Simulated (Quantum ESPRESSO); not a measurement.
# Geometry relaxation, with input and output: Pd (part 2 of 2)

Pd (P6₃/mmc, 2 atoms in the cell); Kohn-Sham DFT of a periodic cell, PBEsol, GBRV 1.5 PBEsol, no spin polarisation (Quantum ESPRESSO 7.5); cutoff 612.26 eV, 11×11×6 k-mesh, fermi-dirac of 0.05 eV. The structure derives from a Materials Project entry.

Geometry of the input (Å; fractional positions):
```
2.7837  0.0000  0.0000
-1.3918  2.4107  0.0000
0.0000  0.0000  4.6289
Pd 0.3333  0.6667  0.2500
Pd 0.6667  0.3333  0.7500
```

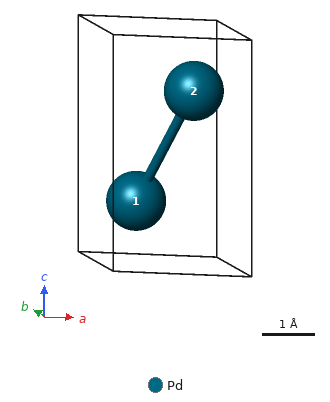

**Figure 1.** The input geometry (ball-and-stick view of the cell of the calculation, seen slightly off an axis; atoms are numbered from 1 in the order of the input). An atom can appear more than once, as a periodic image.

## Output, continued
```
   -32.5124 -32.4701 -32.3712 -32.3384 -32.2799 -32.2335  12.5265  12.7951
    13.5498  14.1675  14.9973  15.1056  15.9929  16.8049  16.8155  17.1905
    17.2406  22.3243  26.2243  27.2485  31.2658  32.0291  34.2782  36.3209

          k = 0.0000 0.4199 0.2005 (  1064 PWs)   bands (ev):

   -32.5195 -32.4920 -32.3261 -32.3256 -32.2923 -32.2498  12.4797  12.8713
    13.5334  13.7901  15.3367  15.4977  16.3824  16.8013  16.8951  17.1020
    17.1282  20.2259  26.8517  28.5589  31.0683  33.1894  34.6723  36.8137

          k = 0.0000 0.4199-0.3007 (  1064 PWs)   bands (ev):

   -32.5120 -32.5120 -32.3092 -32.3092 -32.2814 -32.2814  12.6617  12.6617
    13.5903  13.5903  15.8359  15.8359  16.1884  16.1884  17.0072  17.0072
    18.4757  18.4757  27.7617  27.7617  33.1136  33.1136  34.8708  34.8708

          k = 0.0000 0.5249 0.0000 (  1064 PWs)   bands (ev):

   -32.5467 -32.5005 -32.3634 -32.3550 -32.2840 -32.2492  12.4733  12.8198
    12.9572  14.7539  14.9709  15.2350  15.5425  17.2322  17.3167  17.4072
    19.1577  22.3352  26.3912  26.6609  30.3622  30.6454  30.9522  35.3347

          k = 0.0000 0.5249 0.1002 (  1074 PWs)   bands (ev):

   -32.5524 -32.5107 -32.3503 -32.3467 -32.2888 -32.2498  12.4613  12.5591
    13.4002  14.1754  14.8889  15.3459  16.4578  17.0481  17.2739  17.4190
    18.9699  21.9442  25.4728  26.9943  30.5601  31.0928  32.1426  35.6759

          k = 0.0000 0.5249 0.2005 (  1064 PWs)   bands (ev):

   -32.5585 -32.5329 -32.3373 -32.3109 -32.3018 -32.2566  12.3411  12.6604
    13.4887  13.6043  15.2752  15.8652  16.5039  17.3041  17.3076  17.3938
    18.7355  20.8758  25.1636  26.2493  32.1268  32.3122  33.5402  35.9465

          k = 0.0000 0.5249-0.3007 (  1056 PWs)   bands (ev):

   -32.5521 -32.5521 -32.3196 -32.3196 -32.2772 -32.2772  12.4930  12.4930
    13.4451  13.4451  15.8522  15.8522  16.7826  16.7826  17.3496  17.3496
    19.6056  19.6056  25.5072  25.5072  33.5593  33.5593  34.0317  34.0317

          k = 0.0909 0.1575 0.0000 (  1071 PWs)   bands (ev):

   -32.4774 -32.3332 -32.3080 -32.2808 -32.2451 -32.1880  11.1583  12.8008
    14.1764  14.8565  15.0263  15.0505  15.2653  15.3088  15.5828  15.8737
    17.1523  20.6317  23.9378  33.6779  34.2920  37.2146  37.5969  37.7132

          k = 0.0909 0.1575 0.1002 (  1075 PWs)   bands (ev):

   -32.4616 -32.3272 -32.3095 -32.2834 -32.2484 -32.2029  11.3678  12.8643
    14.2155  14.5843  14.7348  15.0925  15.2565  15.4317  15.7583  15.9402
    17.0970  19.4999  25.5432  33.7430  34.4723  36.3959  36.6002  38.3364

          k = 0.0909 0.1575 0.2005 (  1082 PWs)   bands (ev):

   -32.4194 -32.3259 -32.3099 -32.2818 -32.2575 -32.2397  11.9434  12.9630
    14.1662  14.3248  14.3636  15.0204  15.0885  15.2905  16.2157  16.3134
    16.9167  18.0552  28.4040  33.7485  34.9467  34.9829  35.5992  37.1384

          k = 0.0909 0.1575-0.3007 (  1076 PWs)   bands (ev):

   -32.3666 -32.3666 -32.2829 -32.2829 -32.2679 -32.2679  12.6595  12.6595
    14.0280  14.0280  14.6453  14.6453  15.1416  15.1416  16.5834  16.5834
    17.0569  17.0569  31.5278  31.5278  34.6954  34.6954  36.0038  36.0038

          k = 0.0909 0.2624 0.0000 (  1075 PWs)   bands (ev):

   -32.4473 -32.3963 -32.3683 -32.3101 -32.2628 -32.2010  11.9980  13.1408
    13.9778  14.1993  14.7250  15.0095  15.4385  15.6197  15.9111  16.2706
    17.1952  22.3891  24.1053  30.6788  32.5138  35.5777  37.2173  37.3660

          k = 0.0909 0.2624 0.1002 (  1069 PWs)   bands (ev):

   -32.4470 -32.3814 -32.3704 -32.3094 -32.2666 -32.2113  12.1424  13.2291
    13.9560  14.1295  14.5940  15.0330  15.3817  15.6934  16.1241  16.2066
    17.1392  20.7682  26.0758  30.9053  32.7602  34.8263  36.2567  38.1283

          k = 0.0909 0.2624 0.2005 (  1076 PWs)   bands (ev):

   -32.4376 -32.3926 -32.3358 -32.3039 -32.2765 -32.2404  12.5320  13.4328
    13.6618  14.2081  14.3451  14.9038  15.3393  15.8194  16.3724  16.5090
    16.9855  18.9278  28.9538  31.5488  33.3947  33.6411  35.0369  35.7689

          k = 0.0909 0.2624-0.3007 (  1088 PWs)   bands (ev):

   -32.4168 -32.4168 -32.2987 -32.2987 -32.2781 -32.2781  13.0501  13.0501
    13.8947  13.8947  14.5717  14.5717  15.5666  15.5666  16.6766  16.6766
    17.5154  17.5154  31.9785  31.9785  32.5665  32.5665  34.4570  34.4570

          k = 0.0909 0.3674 0.0000 (  1063 PWs)   bands (ev):

   -32.4687 -32.4327 -32.4091 -32.3396 -32.2809 -32.2204  12.7231  13.0134
    13.5188  14.3379  14.7940  14.8685  15.3195  16.1055  16.6360  17.2254
    17.2475  24.3181  24.5130  27.4017  30.9796  33.6333  34.7260  36.1195

          k = 0.0909 0.3674 0.1002 (  1068 PWs)   bands (ev):

   -32.4803 -32.4428 -32.3807 -32.3364 -32.2854 -32.2258  12.6694  13.0955
    13.6296  14.1137  14.7138  15.1525  15.4409  16.1217  16.7427  16.8788
    17.4028  22.0305  26.9795  27.6765  31.2895  32.5124  35.1237  36.3870

          k = 0.0909 0.3674 0.2005 (  1064 PWs)   bands (ev):

   -32.4885 -32.4618 -32.3389 -32.3219 -32.2960 -32.2443  12.6913  13.1956
    13.5213  14.0402  14.8527  15.3003  15.5897  16.2292  16.6563  17.0095
    17.4721  19.9503  28.3064  29.5255  31.2159  32.2721  34.5098  35.5147

          k = 0.0909 0.3674-0.3007 (  1074 PWs)   bands (ev):

   -32.4807 -32.4807 -32.3181 -32.3181 -32.2769 -32.2769  12.9037  12.9037
    13.7794  13.7794  15.2211  15.2211  15.7577  15.7577  17.0413  17.0413
    18.2863  18.2863  29.3209  29.3209  32.9206  32.9206  33.4500  33.4500

          k = 0.0909 0.4724 0.0000 (  1065 PWs)   bands (ev):

   -32.5247 -32.4813 -32.3718 -32.3612 -32.2947 -32.2433  12.7014  12.9738
    13.0912  14.6935  15.0195  15.0513  15.1796  16.8710  17.1660  17.2384
    18.6536  23.7486  26.0799  26.2022  29.7711  31.7027  31.7927  35.1824

          k = 0.0909 0.4724 0.1002 (  1066 PWs)   bands (ev):

   -32.5308 -32.4914 -32.3647 -32.3462 -32.3000 -32.2438  12.6260  12.8077
    13.5326  14.1177  14.7904  15.3294  15.8882  16.8005  17.0310  17.2398
    18.6351  22.7916  25.4209  27.6889  30.0659  30.7296  33.3309  34.9674

          k = 0.0909 0.4724 0.2005 (  1064 PWs)   bands (ev):

   -32.5373 -32.5128 -32.3519 -32.3186 -32.3049 -32.2510  12.5267  12.9115
    13.5079  13.8021  14.9992  15.7421  16.3295  16.4648  16.9141  17.3920
    18.7565  21.0580  25.7850  27.5504  31.1413  31.7511  33.7719  34.6917

          k = 0.0909 0.4724-0.3007 (  1058 PWs)   bands (ev):

   -32.5313 -32.5313 -32.3343 -32.3343 -32.2725 -32.2725  12.6923  12.6923
    13.5900  13.5900  15.6087  15.6087  16.2447  16.2447  17.2545  17.2545
    19.5781  19.5781  26.5788  26.5788  32.5587  32.5587  33.6696  33.6696

          k = 0.0909 0.5774 0.0000 (  1074 PWs)   bands (ev):

   -32.5456 -32.4993 -32.3691 -32.3534 -32.2998 -32.2564  12.6069  12.9461
    12.9662  14.6832  14.9286  15.2965  15.3597  17.2411  17.2712  17.2862
    20.1291  21.8177  26.8994  27.2728  29.2128  30.1020  30.7391  34.8534

          k = 0.0909 0.5774 0.1002 (  1069 PWs)   bands (ev):

   -32.5507 -32.5095 -32.3689 -32.3343 -32.3060 -32.2541  12.5642  12.6819
    13.4777  14.1618  14.6977  15.4656  16.1349  16.9822  17.2725  17.3303
    20.0296  21.6802  26.3369  26.4171  29.7094  31.2996  31.5026  34.5816

          k = 0.0909 0.5774 0.2005 (  1061 PWs)   bands (ev):

   -32.5563 -32.5316 -32.3583 -32.3212 -32.3000 -32.2554  12.4455  12.8044
    13.5059  13.7103  14.9530  16.0035  16.3402  16.7457  17.2373  17.3899
    19.9855  21.2235  25.4898  25.5148  30.8129  32.8660  33.2145  33.7378

          k = 0.0909 0.5774-0.3007 (  1062 PWs)   bands (ev):

   -32.5503 -32.5503 -32.3404 -32.3404 -32.2705 -32.2705  12.6103  12.6103
    13.5162  13.5162  15.6013  15.6013  16.6692  16.6692  17.2327  17.2327
    20.5006  20.5006  25.1794  25.1794  32.2266  32.2266  33.9717  33.9717

          k = 0.1818 0.3149 0.0000 (  1071 PWs)   bands (ev):

   -32.4380 -32.4330 -32.4143 -32.3354 -32.2931 -32.2175  12.8323  13.4552
    13.6702  13.6765  14.6763  14.8273  15.4575  15.6622  16.6353  17.1499
    17.2963  24.0893  24.5374  29.0083  29.3453  34.3439  35.8915  36.5120

          k = 0.1818 0.3149 0.1002 (  1072 PWs)   bands (ev):

   -32.4585 -32.4367 -32.3799 -32.3370 -32.2964 -32.2229  12.8672  13.4031
    13.7000  13.7828  14.7279  14.8147  15.3087  15.8360  16.7763  16.8088
    17.4749  21.9459  26.9081  29.3259  29.5984  33.6302  34.4379  37.6582

          k = 0.1818 0.3149 0.2005 (  1067 PWs)   bands (ev):

   -32.4692 -32.4485 -32.3361 -32.3360 -32.3004 -32.2414  12.9662  13.2925
    13.8654  13.9978  14.6174  14.6482  15.2745  16.1356  16.6483  17.0111
    17.6142  19.9045  29.5185  30.2758  30.3052  32.5326  32.8318  35.7618

          k = 0.1818 0.3149-0.3007 (  1066 PWs)   bands (ev):

   -32.4632 -32.4632 -32.3289 -32.3289 -32.2737 -32.2737  13.1244  13.1244
    14.1293  14.1293  14.4144  14.4144  15.6488  15.6488  17.1135  17.1135
    18.2946  18.2946  31.0392  31.0392  31.4263  31.4263  32.9520  32.9520

          k = 0.1818 0.4199 0.0000 (  1069 PWs)   bands (ev):

   -32.4905 -32.4661 -32.3767 -32.3706 -32.3208 -32.2400  13.2267  13.2565
    13.3088  14.1640  14.5326  15.1018  15.1712  16.1493  17.1079  17.1575
    18.6575  25.1890  25.9887  26.2842  27.9347  32.9475  33.4741  34.4513

          k = 0.1818 0.4199 0.1002 (  1067 PWs)   bands (ev):

   -32.4964 -32.4757 -32.3751 -32.3544 -32.3228 -32.2400  13.0219  13.3189
    13.5393  13.9646  14.7010  15.1225  15.2320  16.2167  16.8472  17.2674
    18.7506  23.2826  26.4333  28.0443  28.3063  31.6156  33.1394  35.1973

          k = 0.1818 0.4199 0.2005 (  1062 PWs)   bands (ev):

   -32.5055 -32.4912 -32.3720 -32.3469 -32.3020 -32.2465  12.9321  13.2959
    13.5766  14.2124  14.5643  15.1199  15.4217  16.1589  16.7777  17.4264
    19.0231  21.2841  27.1586  29.0387  29.3472  31.3091  31.9366  35.8090

          k = 0.1818 0.4199-0.3007 (  1064 PWs)   bands (ev):

   -32.5038 -32.5038 -32.3606 -32.3606 -32.2676 -32.2676  13.0349  13.0349
    13.9414  13.9414  14.9280  14.9280  15.6297  15.6297  17.3147  17.3147
    19.7809  19.7809  28.2136  28.2136  30.3234  30.3234  33.8491  33.8491

          k = 0.1818 0.5249 0.0000 (  1072 PWs)   bands (ev):

   -32.5225 -32.4793 -32.3975 -32.3451 -32.3363 -32.2626  13.0350  13.0516
    13.3328  14.5531  14.7275  14.9007  15.3392  16.7594  17.0839  17.2377
    20.3750  23.0176  27.1433  27.2066  27.7386  30.8104  31.3177  33.8279

          k = 0.1818 0.5249 0.1002 (  1065 PWs)   bands (ev):

   -32.5263 -32.4895 -32.4006 -32.3448 -32.3242 -32.2577  12.8553  13.1377
    13.6704  14.0764  14.5255  15.3599  15.5131  16.7462  16.8369  17.3134
    20.4782  22.9113  25.9975  27.5019  27.9105  30.9991  32.6163  32.8518

          k = 0.1818 0.5249 0.2005 (  1063 PWs)   bands (ev):

   -32.5314 -32.5104 -32.3959 -32.3612 -32.2901 -32.2537  12.7922  13.2910
    13.5350  14.1039  14.4264  15.5489  15.8460  16.2442  16.9194  17.3927
    20.8081  22.3419  25.3904  26.8118  28.4494  31.1402  32.9204  34.5691

          k = 0.1818 0.5249-0.3007 (  1058 PWs)   bands (ev):

   -32.5270 -32.5270 -32.3805 -32.3805 -32.2637 -32.2637  12.9716  12.9716
    13.7879  13.7879  15.0710  15.0710  16.0151  16.0151  17.2274  17.2274
    21.4601  21.4601  25.8202  25.8202  29.7339  29.7339  34.6669  34.6669

          k = 0.2727 0.4724 0.0000 (  1074 PWs)   bands (ev):

   -32.4988 -32.4723 -32.4084 -32.3647 -32.3416 -32.2652  13.0989  13.4503
    13.6396  14.1600  14.4659  14.9056  15.3789  16.3902  17.0035  17.2288
    20.3883  24.7096  25.2447  27.2393  27.8868  32.4351  32.5346  32.6868

          k = 0.2727 0.4724 0.1002 (  1071 PWs)   bands (ev):

   -32.4991 -32.4839 -32.4140 -32.3734 -32.3207 -32.2595  13.1128  13.4736
    13.7787  13.8513  14.7429  14.8120  15.3905  16.4719  16.7324  17.3118
    20.5451  24.3981  25.5633  26.0938  29.2840  30.5222  31.4979  34.5797

          k = 0.2727 0.4724 0.2005 (  1062 PWs)   bands (ev):

   -32.5030 -32.5011 -32.4171 -32.3890 -32.2865 -32.2534  13.1512  13.3678
    13.8121  14.1320  14.4474  14.9745  15.4298  16.0847  16.8544  17.3989
    20.9847  23.0678  26.3449  26.4084  28.7880  28.8068  32.9156  36.1043

          k = 0.2727 0.4724-0.3007 (  1056 PWs)   bands (ev):

   -32.5072 -32.5072 -32.4063 -32.4063 -32.2613 -32.2613  13.2232  13.2232
    14.0459  14.0459  14.7069  14.7069  15.6071  15.6071  17.2511  17.2511
    21.7966  21.7966  27.3802  27.3802  27.5574  27.5574  35.1072  35.1072

          k = 0.2727 0.5774 0.0000 (  1066 PWs)   bands (ev):

   -32.5010 -32.4554 -32.4384 -32.3851 -32.3180 -32.2852  13.0464  13.5410
    13.6471  14.2713  14.5373  14.7067  15.5190  16.7216  16.9639  16.9871
    22.1933  22.7689  24.6731  28.7516  29.3395  30.6146  30.9692  32.2740

          k = 0.2727 0.5774 0.1002 (  1071 PWs)   bands (ev):

   -32.5003 -32.4667 -32.4457 -32.3923 -32.3025 -32.2754  13.1073  13.5837
    13.6682  14.0634  14.5495  14.8164  15.5326  16.6717  16.7894  17.0663
    22.4494  22.8639  24.9548  27.8038  27.8546  30.1309  32.4309  32.5973

          k = 0.2727 0.5774 0.2005 (  1061 PWs)   bands (ev):

   -32.5024 -32.4879 -32.4462 -32.4095 -32.2755 -32.2608  13.2122  13.5691
    13.8346  13.8743  14.5456  14.8731  15.5741  16.0770  16.9679  17.1770
    23.0080  23.1353  25.6051  26.4519  26.5600  28.5735  34.5448  34.7854

          k = 0.2727 0.5774-0.3007 (  1056 PWs)   bands (ev):

   -32.5015 -32.5015 -32.4303 -32.4303 -32.2591 -32.2591  13.3559  13.3559
    13.9515  13.9515  14.6889  14.6889  15.6837  15.6837  17.1444  17.1444
    23.3596  23.3596  25.6478  25.6478  27.1915  27.1915  36.0671  36.0671

     the Fermi energy is    17.2938 ev

!    total energy              =    -397.27090359 Ry
     estimated scf accuracy    <          2.9E-10 Ry
     smearing contrib. (-TS)   =      -0.00354450 Ry
     internal energy E=F+TS    =    -397.26735909 Ry

     The total energy is F=E-TS. E is the sum of the following terms:
     one-electron contribution =     -94.95947560 Ry
     hartree contribution      =      73.50918967 Ry
     xc contribution           =     -62.19542063 Ry
     ewald contribution        =    -313.62165253 Ry

     convergence has been achieved in   8 iterations

     negative rho (up, down):  1.569E-01 0.000E+00

     Forces acting on atoms (cartesian axes, Ry/au):

     atom    1 type  1   force =     0.00000000   -0.00000000    0.00000000
     atom    2 type  1   force =     0.00000000    0.00000000    0.00000000

     Total force =     0.000000     Total SCF correction =     0.000000

     Computing stress (Cartesian axis) and pressure

     negative rho (up, down):  1.569E-01 0.000E+00
          total   stress  (Ry/bohr**3)                   (kbar)     P=     -100.79
  -0.00069483   0.00000000   0.00000000         -102.21        0.00        0.00
   0.00000000  -0.00069483   0.00000000            0.00     -102.21        0.00
   0.00000000  -0.00000000  -0.00066585            0.00       -0.00      -97.95

     BFGS Geometry Optimization
     Energy error            =      1.8E-49 Ry
     Gradient error          =      3.2E-25 Ry/Bohr

     bfgs converged in   1 scf cycles and   0 bfgs steps
     (criteria: energy <  1.0E-05 Ry, force <  4.0E-04 Ry/Bohr)

     End of BFGS Geometry Optimization

     Final energy             =    -397.2709035947 Ry
Begin final coordinates

ATOMIC_POSITIONS (bohr)
Pd              -0.0000000003        3.0370728945        2.1868350075
Pd               2.6301822799        1.5185364470        6.5605050226
End final coordinates

=------------------------------------------------------------------------------=
   JOB DONE.
=------------------------------------------------------------------------------=
```

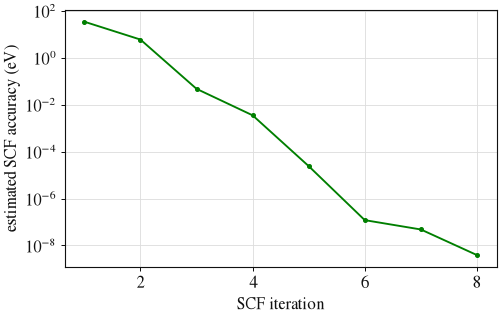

**Figure 2.** Convergence of the self-consistent field: estimated SCF accuracy against the iteration. The field takes 8 iterations in all.

## Key numbers

| quantity | value |
| --- | --- |
| outcome | converged |
| space group (tolerance 0.01 Å) | P6₃/mmc (194) |
| electrons treated | 32 |
| free energy | −5405.1460 eV |
| Fermi energy | 17.294 eV |
| gap on the k-point mesh | none (metallic) |
| pressure | −10.08 GPa |
| final volume | 31.06 Å³ |
| largest force (length of the vector) | under 0.001 eV/Å |
| wall time | 15 s (CPU time 29 s) |
| peak memory | 0.2 GiB |

Notes on the run: negative rho. The cell is under a tension of 10.1 GPa at this level, so it is not at its volume of zero pressure.

Hardware used: 2 MPI ranks of Intel Xeon Platinum 8488C (Sapphire Rapids). The host was shared with other jobs.
